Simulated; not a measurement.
# AlPd: short molecular dynamics

This session takes AlPd and sets out to run short molecular dynamics at set temperatures.

Computed with an electronic-structure code (DFT PBE, scalar-relativistic, plane waves, PAW, unless a step's input says otherwise).

### 1 Starting point

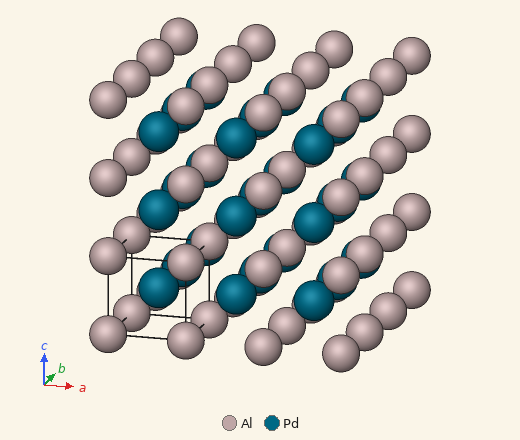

The starting structure, seen slightly off an axis (aluminium light grey, palladium blue). 3×3×3 cells are drawn. Atoms on the faces are drawn again on the opposite ones.

Coordinates:

```xyz
2
Lattice="3.0505 0.0000 0.0000 0.0000 3.0505 0.0000 0.0000 0.0000 3.0505" Properties=species:S:1:pos:R:3 pbc="T T T"
Al    0.0000    0.0000    0.0000
Pd    1.5253    1.5253    1.5253
```

The structure comes from the Materials Project (structure only).

### 2 Probe: one point at the start

input.yaml

```yaml
crystal:
  lattice:
    - [3.05052548, 0.0, 0.0]
    - [0.0, 3.05052548, 0.0]
    - [0.0, 0.0, 3.05052548]
  atoms:
    - { symbol: Al, position: [0.0, 0.0, 0.0] }
    - { symbol: Pd, position: [0.5, 0.5, 0.5] }
basis:
  ecutwfc: 420
kpoints:
  mp_grid: { grid: [6, 6, 6] }
hamiltonian:
  xc: pbe
scf:
  occupations: { method: gaussian, width: 0.1 }
output:
  forces: true
  stress: true
  eigenvalues: true
```

Run with:

```console
> dft run input.yaml --threads 4 --pin off --max-ram 5120MiB --backend cpu --events-out ev --progress --plain --runs-dir out
```

Log, cut to the lines that bear on the results:

```text
Warning: RAYON_NUM_THREADS=4 ignored (pool sized by the plan → 4); use --threads N
[...]
Pseudopotentials: kind: paw
Pseudopotential: Al, paw, valence charge 3, recommended cutoff 420 eV (normal), Al.paw
Pseudopotential: Pd, paw, valence charge 18, recommended cutoff 420 eV (normal), Pd.paw
Functional definition: PBE
[...]
Crystal: 2 atoms, lattice volume = 28.387 Å³
Basis set: ecut = 420 eV, 515 PW (Γ), exchange–correlation on 48×48×48 points (8 copies of the dense FFT grid, shifted against one another)
Bands: 15, of which v1, the nominal top of the filled ones, is band 11 counted from 1 (10 counted from 0)
Symmetry: 48 space group operations
Space group: Pm-3m (ITA 221), of the structure as read, at distance tolerance 3.1e-5 Å
k-points: 20 of 216
[...]
SCF iter   1: F=—  HF=-7512.037731 eV  |F-HF|=—  |Δ(HF+E_count)|=         —  Δρ=1.46e-3  dr2=1.18e-4  ethr=1.77e-3  ⟨swp⟩=5.5  Hψ=1567  notcnv=0
[...]
SCF iter   6: F=-7512.038229 eV  HF=-7512.038229 eV  |F-HF|=2.62e-10  |Δ(HF+E_count)|=   2.71e-9  Δρ=3.76e-6  dr2=8.10e-10  ethr=6.70e-11  ⟨swp⟩=2.6  Hψ=1017  notcnv=0
[...]
SCF converged after 6 iterations
Free energy (F): -7512.038229 eV
[...]
E sigma→0 (E₀):  -7512.034538 eV
Entropy (-TS):   -0.007382 eV (-3.691 meV/atom)
Fermi energy:    15.734619 eV
[...]
--- Forces (eV/Å), atoms counted from 1 ---
  atom   1  Al    -0.00000000     0.00000000    -0.00000000
  atom   2  Pd     0.00000000     0.00000000     0.00000000
[...]
--- Stress (GPa, compression-positive) ---
        4.103792       0.000000       0.000000
        0.000000       4.103792       0.000000
        0.000000       0.000000       4.103792
  P = ⅓ Tr σ = 4.1038 GPa (41.038 kbar)
--- Band table (eV; the first three rows and the last of 20) ---
  k-point 0: bands = ["-69.4740", "-35.1831", "-35.1831", "-35.1831", "5.2009", "10.5838", "10.5838", "12.9452", "12.9452", "12.9452", "20.3116", "20.3116", "20.3116", "24.3423", "24.3423"]
[...]
```

Run time: 0.45 s. Hardware: 4 threads of Intel Xeon Platinum 8559C (Emerald Rapids), shared host; peak memory 0.41 GiB.

No relaxation comes first: the listed cell is the starting point.

### 3 Reference: the perfect supercell

input.yaml

```yaml
crystal:
  lattice:
    - [0.0, 0.0, 6.10105096]
    - [6.10105096, 0.0, 0.0]
    - [0.0, 6.10105096, 0.0]
  atoms:
    - { symbol: Al, position: [0.0, 0.0, 0.0] }
    - { symbol: Al, position: [0.5, 0.0, 0.0] }
    - { symbol: Al, position: [0.0, 0.0, 0.5] }
    - { symbol: Al, position: [0.5, 0.0, 0.5] }
    - { symbol: Al, position: [0.0, 0.5, 0.0] }
    - { symbol: Al, position: [0.5, 0.5, 0.0] }
    - { symbol: Al, position: [0.0, 0.5, 0.5] }
    - { symbol: Al, position: [0.5, 0.5, 0.5] }
    - { symbol: Pd, position: [0.25, 0.25, 0.25] }
    - { symbol: Pd, position: [0.75, 0.25, 0.25] }
    - { symbol: Pd, position: [0.25, 0.25, 0.75] }
    - { symbol: Pd, position: [0.75, 0.25, 0.75] }
    - { symbol: Pd, position: [0.25, 0.75, 0.25] }
    - { symbol: Pd, position: [0.75, 0.75, 0.25] }
    - { symbol: Pd, position: [0.25, 0.75, 0.75] }
    - { symbol: Pd, position: [0.75, 0.75, 0.75] }
  symmetry: { detect: false }
basis:
  ecutwfc: 420
kpoints:
  mp_grid: { grid: [2, 2, 2], shift: [0.5, 0.5, 0.5] }
hamiltonian:
  xc: pbe
scf:
  occupations: { method: gaussian, width: 0.1 }
output:
  forces: true
  stress: true
  eigenvalues: true
```

Run with:

```console
> dft run input.yaml --threads 4 --pin off --max-ram 5120MiB --backend cpu --events-out ev --progress --plain --runs-dir out
```

Log, cut to the lines that bear on the results:

```text
Warning: RAYON_NUM_THREADS=4 ignored (pool sized by the plan → 4); use --threads N
[...]
[... 4 set-up lines as earlier in the session ...]
[...]
Crystal: 16 atoms, lattice volume = 227.098 Å³
Basis set: ecut = 420 eV, 4385 PW (Γ), exchange–correlation on 90×90×90 points (8 copies of the dense FFT grid, shifted against one another)
Bands: 101, of which v1, the nominal top of the filled ones, is band 84 counted from 1 (83 counted from 0)
Symmetry: 1 space group operations
k-points: 4 of 8 (time reversal used)
[...]
SCF iter   1: F=—  HF=-60095.187004 eV  |F-HF|=—  |Δ(HF+E_count)|=         —  Δρ=2.56e-3  dr2=1.18e-2  ethr=1.77e-3  ⟨swp⟩=5.0  Hψ=1468  notcnv=0  defer=12
[...]
SCF iter   6: F=-60095.186242 eV  HF=-60095.186242 eV  |F-HF|=1.43e-8  |Δ(HF+E_count)|=   1.87e-8  Δρ=3.35e-6  dr2=2.29e-8  ethr=5.95e-11  ⟨swp⟩=9.8  Hψ=1642  notcnv=0
[...]
SCF converged after 6 iterations
Free energy (F): -60095.186242 eV
[...]
E sigma→0 (E₀):  -60095.100338 eV
Entropy (-TS):   -0.171808 eV (-10.738 meV/atom)
Fermi energy:    15.495554 eV
[...]
--- Forces (eV/Å), atoms counted from 1 ---
  atom   1  Al    -0.00003802    -0.00001420    -0.00001440
  atom   2  Al    -0.00003803    -0.00001372     0.00001445
  atom   3  Al    -0.00003808     0.00001423    -0.00001449
  atom   4  Al    -0.00003800     0.00001373     0.00001449
  atom   5  Al     0.00003805    -0.00001363    -0.00001449
  atom   6  Al     0.00003806    -0.00001422     0.00001456
  atom   7  Al     0.00003811     0.00001364    -0.00001438
  atom   8  Al     0.00003804     0.00001421     0.00001441
[...]
--- Stress (GPa, compression-positive) ---
        5.441233       0.000000       0.000000
        0.000000       5.441234      -0.000000
        0.000000      -0.000000       5.441221
  P = ⅓ Tr σ = 5.4412 GPa (54.412 kbar)
--- Band table (eV) ---
[...]
```

Wall time 2 s (4 threads of Intel Xeon Platinum 8559C (Emerald Rapids), shared host); peak memory 0.8 GiB.

### 4 The perfect supercell under the smearing of the next run

input.yaml: that of step 3 with these lines changed.

```diff
@@ -22,3 +22,2 @@
     - { symbol: Pd, position: [0.75, 0.75, 0.75] }
-  symmetry: { detect: false }
 basis:
@@ -30,3 +29,3 @@
 scf:
-  occupations: { method: gaussian, width: 0.1 }
+  occupations: { method: fermi_dirac, width: 0.05 }
 output:
```

Run with:

```console
> dft run input.yaml --threads 4 --pin off --max-ram 5120MiB --backend cpu --events-out ev --progress --plain --runs-dir out
```

Log, cut to the lines that bear on the results:

```text
[...]
SCF converged after 6 iterations
Free energy (F): -60095.234347 eV
[...]
E sigma→0 (E₀):  -60095.109770 eV
Entropy (-TS):   -0.249153 eV (-15.572 meV/atom)
Fermi energy:    15.495380 eV
[...]
--- Forces (eV/Å), atoms counted from 1 ---
  atom   1  Al    -0.00000000     0.00000000     0.00000000
  atom   2  Al    -0.00000000    -0.00000000     0.00000000
  atom   3  Al    -0.00000000     0.00000000    -0.00000000
  atom   4  Al    -0.00000000    -0.00000000    -0.00000000
  atom   5  Al    -0.00000000     0.00000000    -0.00000000
  atom   6  Al    -0.00000000     0.00000000    -0.00000000
  atom   7  Al    -0.00000000     0.00000000    -0.00000000
  atom   8  Al    -0.00000000    -0.00000000    -0.00000000
[...]
--- Stress (GPa, compression-positive) ---
        5.363158      -0.000000       0.000000
        0.000000       5.363158      -0.000000
       -0.000000       0.000000       5.363158
  P = ⅓ Tr σ = 5.3632 GPa (53.632 kbar)
--- Band table (eV) ---
[...]
```

Run time: 0.94 s. Hardware: 4 threads of Intel Xeon Platinum 8559C (Emerald Rapids), shared host; peak memory 0.57 GiB.

### 5 Dynamics at 200 K

62 steps of 1.5 fs with a Langevin thermostat and barostat, velocities drawn for 200 K, at 1.00 times the reference volume, target pressure 0 GPa.

input.yaml: that of step 4 with these lines changed.

```diff
@@ -30,2 +30,4 @@
   occupations: { method: fermi_dirac, width: 0.05 }
+  lower_state_search: "off"
+  convergence: { dr2_threshold: 1.0e-07 }
 output:
@@ -33,2 +35,10 @@
   stress: true
-  eigenvalues: true
+md:
+  timestep: 1.5
+  n_steps: 62
+  ensemble: npt_langevin
+  temperature: 200.0
+  initial_velocities: maxwell_boltzmann
+  seed: 31164
+  friction: 0.05
+  pressure: 0.0
```

Run with:

```console
> dft run input.yaml --threads 4 --pin off --max-ram 5120MiB --backend cpu --events-out ev --progress --plain --runs-dir out
```

Log, cut to the lines that bear on the results:

```text
Warning: md: disabling space-group detection — thermal motion breaks the input geometry's symmetry, so no spatial operation reduces the k-mesh or symmetrises the density; time reversal is kept, so that k and −k are solved as one point where they differ and the mesh holds both, and exact [...]
Warning: md.ensemble: scf.convergence.dr2_threshold = 1e-7 eV (the SCF's general default) is looser than the 8e-8 eV advised for a trajectory that moves its cell on the stress, at its friction, temperature and timestep (5e-9 eV for each atom of the cell: 16). What an SCF threshold leaves [...]
Warning: RAYON_NUM_THREADS=4 ignored (pool sized by the plan → 4); use --threads N
[...]
[... 4 set-up lines as earlier in the session ...]
[...]
Crystal: 16 atoms, lattice volume = 227.098 Å³
Basis set: ecut = 420 eV (smoothed over ±3.0 %; plane waves to 437.0 eV, density to 1747.9 eV), 4729 PW (Γ), exchange–correlation on 90×90×90 points (8 copies of the dense FFT grid, shifted against one another)
[...]
SCF iter   1: F=—  HF=-60095.236319 eV  |F-HF|=—  |Δ(HF+E_count)|=         —  Δρ=2.86e-3  dr2=1.60e-2  ethr=1.77e-3  ⟨swp⟩=5.0  Hψ=1468  notcnv=0  defer=11
[...]
md step     0: t =     0.00 fs  T =   187.5 K  F+E_penalty+E_count = -60095.23473094 eV  E_kin = 0.387780 eV  conserved = -60094.94045561 eV  P_inst = 5.5439 GPa  V = 227.0983 Å³  selection 1  (6 SCF iters)
[...]
md step     5: t =     7.50 fs  T =   206.7 K  F+E_penalty+E_count = -60095.23707945 eV  E_kin = 0.427504 eV  conserved = -60094.94064220 eV  P_inst = 4.7847 GPa  V = 228.2399 Å³  selection 1  (5 SCF iters)
[...]
md step    10: t =    15.00 fs  T =   152.0 K  F+E_penalty+E_count = -60095.23901871 eV  E_kin = 0.314314 eV  conserved = -60094.94061929 eV  P_inst = 2.2780 GPa  V = 231.9444 Å³  selection 1  (6 SCF iters)
[...]
md step    15: t =    22.50 fs  T =   149.2 K  F+E_penalty+E_count = -60095.20193415 eV  E_kin = 0.308585 eV  conserved = -60094.94043569 eV  P_inst = 0.0595 GPa  V = 235.5502 Å³  selection 1  (4 SCF iters)
[...]
md step    20: t =    30.00 fs  T =   135.8 K  F+E_penalty+E_count = -60095.13661690 eV  E_kin = 0.280936 eV  conserved = -60094.94032514 eV  P_inst = -1.3161 GPa  V = 238.0139 Å³  selection 1  (6 SCF iters)
md step    21: t =    31.50 fs  T =   133.3 K  F+E_penalty+E_count = -60095.12599864 eV  E_kin = 0.275641 eV  conserved = -60094.94031168 eV  P_inst = -1.4454 GPa  V = 238.2671 Å³  selection 1  (4 SCF iters)
```

### 6 More of the same log: dynamics (npt_langevin) at 200 K, volume x 1.0

The log, continued, cut to the lines that bear on the results:

```text
md step    22: t =    33.00 fs  T =   155.4 K  F+E_penalty+E_count = -60095.11638668 eV  E_kin = 0.321305 eV  conserved = -60094.94035181 eV  P_inst = -1.6004 GPa  V = 238.5945 Å³  selection 1  (4 SCF iters)
[...]
md step    32: t =    48.00 fs  T =   222.7 K  F+E_penalty+E_count = -60095.06689709 eV  E_kin = 0.460575 eV  conserved = -60094.94043948 eV  P_inst = -1.6187 GPa  V = 238.9795 Å³  selection 1  (4 SCF iters)
[...]
md step    42: t =    63.00 fs  T =   182.4 K  F+E_penalty+E_count = -60095.07783471 eV  E_kin = 0.377151 eV  conserved = -60094.94043447 eV  P_inst = -1.5302 GPa  V = 238.7605 Å³  selection 1  (4 SCF iters)
[...]
md step    52: t =    78.00 fs  T =   212.6 K  F+E_penalty+E_count = -60095.05493852 eV  E_kin = 0.439698 eV  conserved = -60094.94046751 eV  P_inst = -1.1892 GPa  V = 238.3294 Å³  selection 1  (4 SCF iters)
[...]
  atom   4  Al    -0.09445819     0.14273045     0.51304988
  atom   5  Al    -0.44454213     0.00518548     0.47503448
  atom   6  Al    -0.29948102     0.40435548    -0.12039858
  atom   7  Al    -0.32699700     0.14514142     0.21905138
  atom   8  Al     0.15250184    -0.03124183     0.24489620
[...]
--- Stress (GPa, compression-positive) ---
        0.738491      -0.246560      -0.152332
       -0.246560       2.305021      -0.110732
       -0.152332      -0.110732       1.900554
  P = ⅓ Tr σ = 1.6480 GPa (16.480 kbar)
--- MD trajectory: 62 steps, t = 0.0 → 93.0 fs ---
  final state: T = 159.4 K   F+E_penalty+E_count = -60095.02712996 eV   E_kin = 0.329650 eV
  conserved energy: peak-to-peak 4.434e-4 eV (2.772e-5 eV/atom) over 93.0 fs
  cell: V = 233.5912 Å³ at the end; means of 63 rows, the approach among them: V = 236.1032 Å³, P_inst = 0.0253 GPa
  mean static stress (GPa): xx -0.2637  yy -0.0302  zz -0.1437  yz 0.0427  xz -0.0621  xy -0.0512
  the result is of one more SCF, on plane waves selected at the last cell: its energy does not rank with the rows'
```

Run time: 94 s. Hardware: 4 threads of Intel Xeon Platinum 8559C (Emerald Rapids), shared host; peak memory 0.9 GiB.

### 7 Traces and frames

Every 3 steps (energy changes from step 0; pressure with its kinetic part):

```csv
time (fs),T (K),potential (meV/atom),pressure (GPa)
0.0,188,0.0,5.5
4.5,212,0.1,5.3
9.0,197,-0.4,4.3
13.5,172,-0.5,2.8
18.0,169,0.6,1.3
22.5,149,2.0,0.1
27.0,138,4.3,-0.9
31.5,133,6.8,-1.4
36.0,157,8.3,-1.8
40.5,202,9.3,-1.9
45.0,269,10.1,-1.7
49.5,206,10.4,-1.6
54.0,226,10.7,-1.5
58.5,182,10.3,-1.6
63.0,182,9.8,-1.5
67.5,179,10.0,-1.5
72.0,194,10.7,-1.6
76.5,194,11.1,-1.3
81.0,230,11.0,-0.7
85.5,146,11.4,0.2
90.0,163,12.5,1.2
```

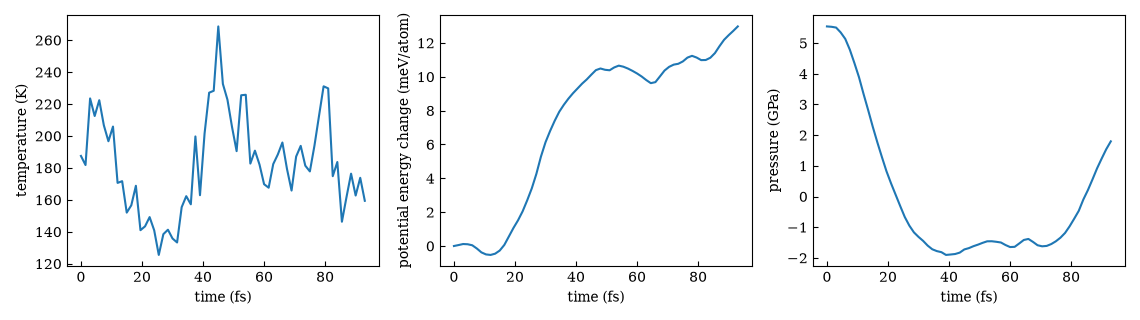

Traces against time.

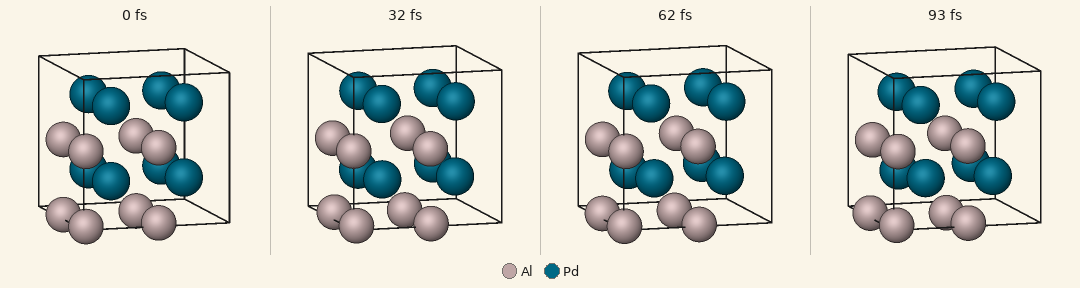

Four frames. Bonds are those of the first frame, kept until they stretch by 40 %. Each atom of the cell is drawn once.

Frames as positions (Å) and forces (eV/Å):

```xyz
16
Lattice="0.000 0.000 6.205 6.205 0.000 0.000 0.000 6.205 0.000" Properties=species:S:1:pos:R:3:forces:R:3 pbc="T T T" time_fs=61.5 T_K=168
Al    0.048    0.007   -0.043   -0.038    0.161    0.008
Al    0.109   -0.085    3.108   -0.452    0.382    0.134
Al    0.011    3.050    0.009   -0.033    0.112   -0.118
Al   -0.016    3.105    3.020   -0.190    0.109    0.420
Al    3.190    0.025    0.004   -0.566   -0.093   -0.185
Al    3.087    0.022    2.989    0.073   -0.206    0.519
Al    3.118    3.043   -0.012   -0.037    0.323    0.237
Al    3.089    3.142    3.078    0.271    0.063   -0.049
Pd    1.521    1.635    1.660    0.038   -0.311   -0.499
Pd    1.644    1.570    4.653   -0.389   -0.306   -0.045
Pd    1.544    4.675    1.534    0.189   -0.213   -0.276
Pd    1.566    4.592    4.690   -0.020    0.309    0.012
Pd    4.616    1.489    1.529    0.453    0.273    0.071
Pd    4.611    1.629    4.612    0.408   -0.263   -0.078
Pd    4.660    4.688    1.500    0.014   -0.148    0.175
Pd    4.619    4.691    4.666    0.279   -0.190   -0.325
16
Lattice="0.000 0.000 6.159 6.159 0.000 0.000 0.000 6.159 0.000" Properties=species:S:1:pos:R:3:forces:R:3 pbc="T T T" time_fs=93.0 T_K=159
Al    0.008    0.051    0.034    0.223    0.049   -0.298
Al    0.100   -0.026    3.068   -0.520    0.010    0.207
Al   -0.080    3.053    0.062    0.495    0.006   -0.369
Al   -0.058    3.130    3.001   -0.095    0.143    0.513
Al    3.129    0.057   -0.107   -0.444    0.005    0.475
Al    3.141   -0.088    3.090   -0.299    0.404   -0.120
Al    3.116    3.027   -0.012   -0.327    0.145    0.219
Al    3.099    3.146    3.010    0.153   -0.031    0.245
Pd    1.481    1.647    1.706    0.377   -0.402   -0.843
Pd    1.605    1.578    4.558   -0.320   -0.196    0.308
Pd    1.534    4.613    1.515    0.152    0.031   -0.252
Pd    1.549    4.594    4.683   -0.190    0.210   -0.016
Pd    4.574    1.480    1.526    0.074   -0.047    0.119
Pd    4.614    1.630    4.565    0.266   -0.188   -0.056
Pd    4.601    4.668    1.455   -0.053    0.144    0.344
Pd    4.589    4.637    4.676    0.509   -0.283   -0.476
```

Pair distribution functions g(r) over the second half, up to half the cell's height:

```csv
r (Å),Al-Pd,Al-Al,Pd-Pd
2.35,0.0,0.0,0.0
2.45,0.1,0.0,0.0
2.55,2.9,0.0,0.0
2.65,13.3,0.0,0.0
2.75,9.0,0.0,0.0
2.85,0.8,0.0,0.1
2.95,0.2,1.7,1.5
```

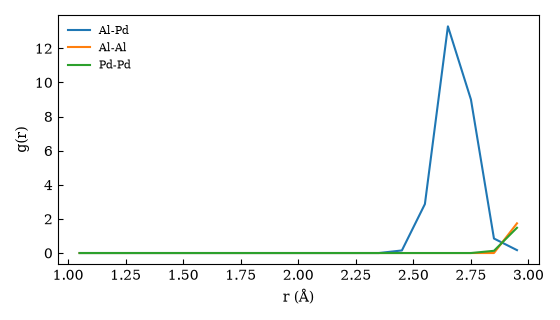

Pair distribution functions, second half of the run.

### 8 What came out

| quantity | value |
| --- | --- |
| mean temperature, second half (200 K run) | 189 K, spread 23 K |
| mean pressure, second half (200 K run) | -0.9 GPa |
| mean potential energy above the perfect cell (200 K run) | 11 meV/atom |
| mean volume, second half (200 K run) | 14.86 Å³/atom |
| mean square move, first to last frame (200 K run) | Al 0.01, Pd 0.01 Å² |

In words: Over the second half of the 200 K run the temperature averages 189 K, with a standard deviation of 23 K. Runs this short are not equilibrated, so the means are rough.
